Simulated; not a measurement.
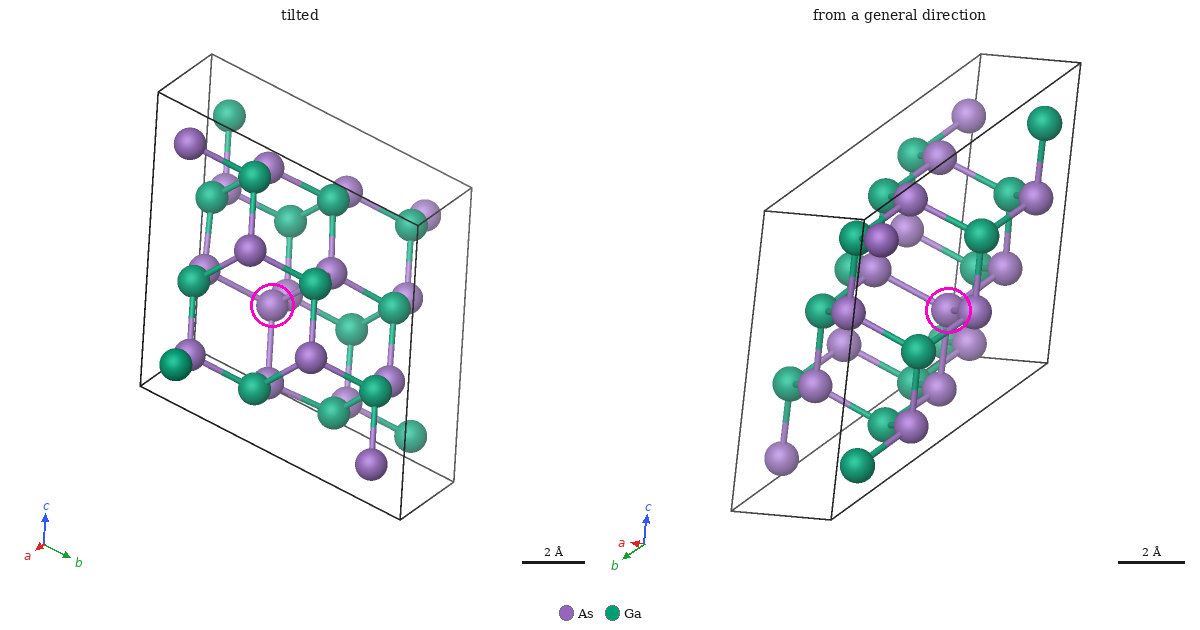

Ball-and-stick representation of a periodic structure, projected slightly off an axis and from a general direction. The lines enclose the supercell; boundary atoms appear with their images. The host is GaAs, in a cell of 32 sites, and the cell is neutral. A ring marks the defect's site.

Q: What kind of defect was put in?

A: Arsenic on a gallium site (an antisite). It is bonded to four As in a tetrahedral arrangement at about 2.6 Å.

The atoms were relaxed in the host's cell with DFT PBEsol, scalar-relativistic, plane waves, PAW.

Timing: the PBEsol relaxation behind this (32 atoms in its input) took 8.5 min of wall time on 4 threads of Intel Xeon at 2.7 GHz, with a peak memory of 4.7 GiB. The machine was shared, so the time is rough. The program was a development build.
